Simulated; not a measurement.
# A series of single points on GaP

System: GaP (2 atoms in the cell).
Method: DFT LDA, scalar-relativistic, plane waves, PAW, no spin polarisation.

The 7 runs differ only in the geometry, by an even scaling of the cell at fixed fractional positions. The structure derives from an entry of the Crystallography Open Database.

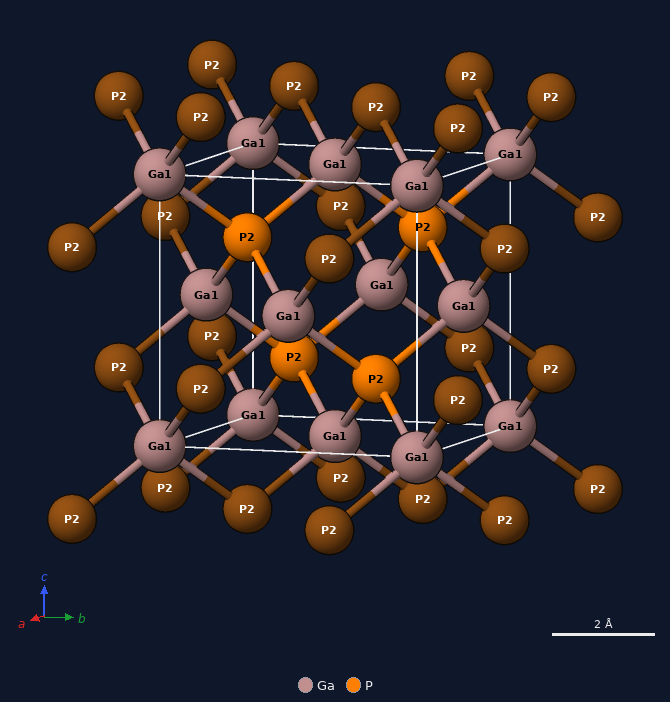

Figure 1. The structure of run 4 (ball-and-stick view of the cell 4 times as large as that of the calculation, set on its symmetry axes, seen slightly off an axis; neighbours outside the cell are drawn fainter; atoms are numbered from 1 in the order of the input). An atom can appear more than once, as a periodic image.

### Input of run 4
```yaml
crystal:
  lattice:
    - [0.0, 2.7084980845, 2.7084980845]
    - [2.7084980845, 0.0, 2.7084980845]
    - [2.7084980845, 2.7084980845, 0.0]
  atoms:
    - { symbol: Ga, position: [0.0, 0.0, 0.0] }
    - { symbol: P, position: [0.75, 0.75, 0.75] }
basis:
  ecutwfc: 420
  ecutrho_ratio: 4
kpoints:
  mp_grid: { grid: [8, 8, 8] }
hamiltonian:
  xc: lda
scf:
  occupations: { method: gaussian, width: 0.05 }
output:
  forces: true
  stress: true
  eigenvalues: true
```

Command:
```bash
dft run input.yaml --threads 4 --pin off --max-ram 8192MiB --backend cpu --events-out ev --progress --plain --runs-dir out
```

Run 6 differs from it as follows:
```diff
-    - [0.0, 2.7084980845, 2.7084980845]
-    - [2.7084980845, 0.0, 2.7084980845]
-    - [2.7084980845, 2.7084980845, 0.0]
+    - [0.0, 2.7252500963, 2.7252500963]
+    - [2.7252500963, 0.0, 2.7252500963]
+    - [2.7252500963, 2.7252500963, 0.0]
```

### Results, with one run withheld

| run | volume per atom (Å³) | free energy per atom, from the lowest run given (meV) | pressure (GPa) | gap on the mesh (eV) |
| --- | --- | --- | --- | --- |
| 1 | 18.803 | 9.50 | 4.03 | 1.34 |
| 2 | 19.195 | 2.28 | 1.91 | 1.39 |
| 3 | 19.586 | 0.00 | 0.00 | 1.43 |
| 4 | 19.869 | 1.10 | −1.25 | 1.46 |
| 5 | 19.978 | 2.12 | −1.71 | 1.47 |
| 6 | 20.240 | ? | ? | ? |
| 7 | 20.370 | 8.19 | −3.24 | 1.48 |

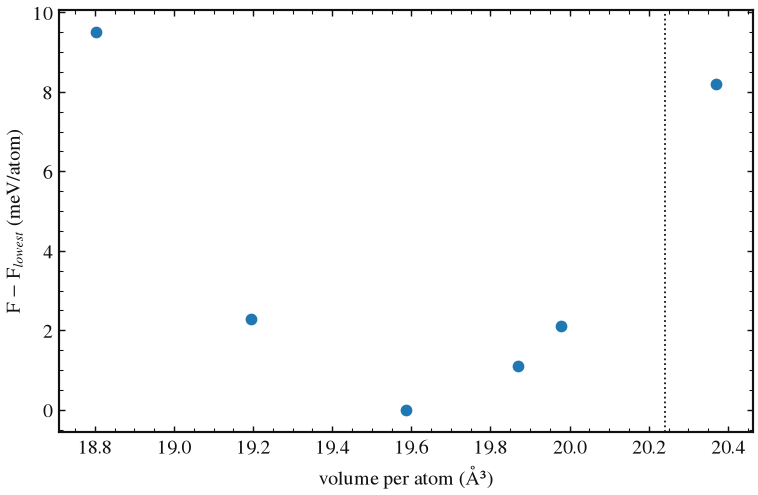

Figure 2. Free energy per atom of the runs given; the dotted line marks run 6.

Estimate the energy of run 6 from the others.

A cubic polynomial in V^(−2/3) (the Birch–Murnaghan form), fitted to the 6 runs given, misses them by at most 0.01 meV per atom. With x = V^(−2/3) − 0.13746 Å⁻², it reads F = 0.012617 − 213.39 x + 6.5365e+05 x² + 1.2001e+06 x³ (meV per atom). At run 6 it gives 5.76 meV per atom, and the run itself gives 5.77. The slope of the fit gives a pressure −dF/dV of −2.75 GPa there, and the run prints −2.75 GPa. The fit has its minimum at 19.587 Å³ per atom, where V d²F/dV² gives 90.1 GPa: the bulk modulus at this level, since symmetry fixes the shape and the positions. The gap on the mesh lies between 1.34 eV (run 1) and 1.49 eV (run 6); run 6 has 1.49 eV. These are gaps of this functional on this mesh, which can miss the band edges; they aren't the measured gap.

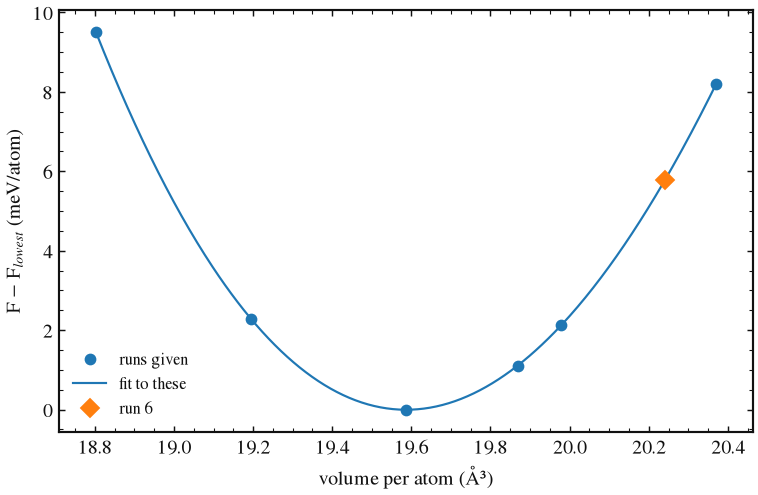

Figure 3. The fit and the withheld run.

### Output, shortened to warnings, some set-up lines, iterations and results (run 6)
```
Basis set: ecut = 420 eV, 749 PW (Γ)
Symmetry: 24 space group operations
k-points: 29 of 512 (time reversal used)
Initial density: superposition of atomic densities (neutral atoms: chi_scale 0, normalization atom), corrected by the library's trained network
[...]
SCF iter   1: F=—  HF=-4433.760304 eV  |F-HF|=—  |Δ(HF+E_count)|=         —  Δρ=6.34e-3  dr2=1.69e-2  ethr=1.77e-3  ⟨swp⟩=6.3  Hψ=2505  notcnv=0
SCF iter   2: F=—  HF=-4433.754554 eV  |F-HF|=—  |Δ(HF+E_count)|=   5.75e-3  Δρ=3.07e-3  dr2=1.70e-3  ethr=9.37e-5  ⟨swp⟩=2.1  Hψ=791  notcnv=0
SCF iter   3: F=—  HF=-4433.754111 eV  |F-HF|=—  |Δ(HF+E_count)|=   4.43e-4  Δρ=9.91e-4  dr2=3.00e-4  ethr=9.44e-6  ⟨swp⟩=2.0  Hψ=690  notcnv=0
SCF iter   4: F=—  HF=-4433.754008 eV  |F-HF|=—  |Δ(HF+E_count)|=   1.03e-4  Δρ=3.69e-4  dr2=2.51e-5  ethr=1.67e-6  ⟨swp⟩=2.0  Hψ=630  notcnv=0
SCF iter   5: F=—  HF=-4433.754006 eV  |F-HF|=—  |Δ(HF+E_count)|=   1.25e-6  Δρ=1.98e-5  dr2=1.01e-7  ethr=1.39e-7  ⟨swp⟩=2.9  Hψ=644  notcnv=0
SCF iter   6: F=-4433.754006 eV  HF=-4433.754006 eV  |F-HF|=6.94e-9  |Δ(HF+E_count)|=   1.49e-8  Δρ=4.11e-6  dr2=8.66e-9  ethr=5.56e-10  ⟨swp⟩=7.0  Hψ=1938  notcnv=0
SCF 1 converged in 6 iterations: F = -4433.754006 eV  dr2 = 8.66e-9
SCF converged after 6 iterations
Free energy (F): -4433.754006 eV
Harris-Foulkes:  -4433.754006 eV  (|F-HF|=6.94e-9)
Internal energy: -4433.754006 eV  (E = F + TS)
E sigma→0 (E₀):  -4433.754006 eV
Fermi energy:    7.585782 eV
--- Per-component energies (eV) ---
  E_band       = -64.447132
  E_kinetic    = 186.636815
  E_local      = -2205.927961  (includes V_loc(G=0)·N_el)
  E_nonlocal   = 462.001054
  E_hartree    = 1017.402440
  E_xc         = -130.095698
  E_vxc        = -119.630195  (∫ρ·V_xc dr)
  E_paw        = -2452.971473  (= ΣΔE_a)
  E_vpaw       = -422.334490  (= ΣTr[D̂ρ^β])
  E_aug_tail   = -0.000116  (compensation charges beyond the density's cutoff)
  E_ewald      = -1312.644897
  E_core_change = 1.845831  (= ΣΔE_core)
  E_smearing   = -0.000000  (= −TS)
  E_closure    = 0.000000  (closes the sum)
  Σ components = -4433.754006   (vs F -4433.754006, Δ=0.00e0)
--- Forces (eV/Å), atoms counted from 1 ---
  atom   1  Ga    -0.00000000     0.00000000    -0.00000000
  atom   2  P      0.00000000    -0.00000000    -0.00000000
  max |Σ_I F_I| component: 5.55e-17 eV/Å
--- Stress (GPa, compression-positive) ---
       -2.749165       0.000000      -0.000000
        0.000000      -2.749165       0.000000
       -0.000000       0.000000      -2.749165
  P = ⅓ Tr σ = -2.7492 GPa (-27.492 kbar)
```

Cost: 7 timed runs behind this (LDA single point; inputs of 2 atoms) needed 0.59 to 0.62 s of wall time each (median 0.61 s), on 4 threads of Arm Neoverse V1. The hosts were shared with other jobs. The program was a development build.
